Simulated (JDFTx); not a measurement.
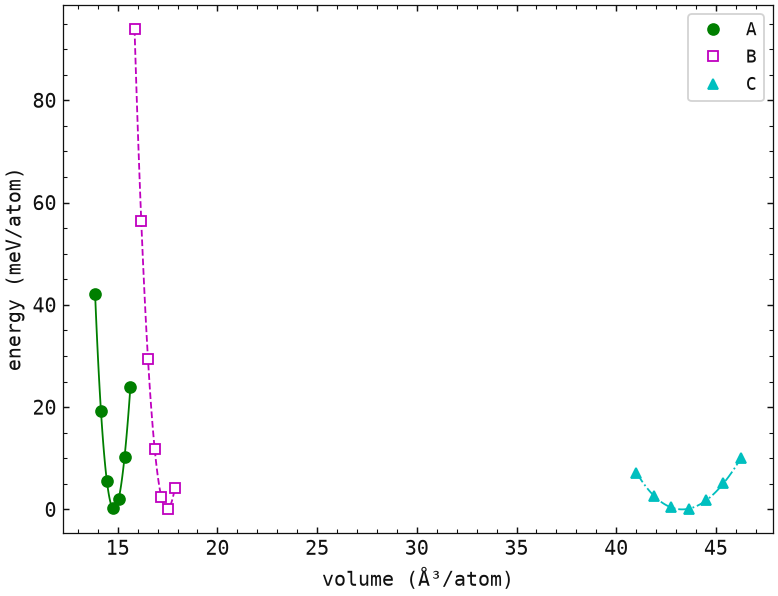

Plotted: energy against volume, with one curve for each element, for Au, Ca and Pd (all in space group Fm-3m (No. 225)). The labels are replaced by letters.

Calculation (JDFTx 1.7.0 (patched build)): plane-wave DFT, no spin polarisation; energies at scaled volumes of the given cell, shape and fractions fixed, counted from the fit's minimum, third-order Birch-Murnaghan fit. Level: r2SCAN.

- occupations: Fermi–Dirac
- smearing width: 0.05 eV
- potentials: SG15 PBE 1.2
- wave cutoff: 1088 eV
- density cutoff: 4354 eV

### Which letter stands for which compound?

A: Pd; B: Au; C: Ca.

Keep in mind: metagga forces on grid; spin-orbit coupling left out, heavy elements (Au).
